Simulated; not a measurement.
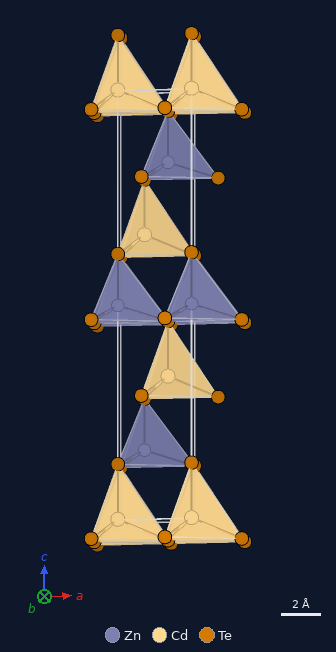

This is solid ZnCdTe₂ (built on the database structure type) at its r2SCAN-relaxed geometry. Style: polyhedral. Shown: the conventional cell (3 times the calculation's cell), from a free direction. Lengths and directions refer to the drawn axes.

Theory: DFT, r2SCAN, plane waves, PAW. (plane-wave cutoff 500 eV; k-point mesh 6 × 6 × 6; occupations fixed; no spin polarisation)

Now this is done to it. The cell is strained by −1.0 % along c and none across it (volume −1.0 %). The atoms were relaxed with r2SCAN under that strain, and this is a single point on that geometry.

### What does the calculation give for the changed structure?

The energy changes by less than 1 meV per atom. Pressure: 0.0 GPa before, 0.5 GPa after. The principal stresses (compression positive) are 0.8 GPa along c and 0.3 GPa across it. The forces stay under 0.01 eV/Å. The band gap: 1.22 eV before, 1.27 eV after. Some distances before and after: Cd–Te 2.825 → 2.810 Å, Te–Zn 2.645 → 2.632 Å, Cd–Te 2.798 → 2.790 Å, Te–Zn 2.705 → 2.698 Å. The space group stays R3m (No. 160).

Of two timed runs behind this (r2SCAN single point; inputs of 4 atoms), the shorter needed 11 s of wall time and the longer 12 s, on 4 threads of Arm Neoverse V1. Launch command: `dft run input.yaml --threads 4 --pin off --max-ram 4608MiB --backend cpu --events-out ev --progress --plain --runs-dir out`. The hosts were shared with other jobs. The program was a development build.
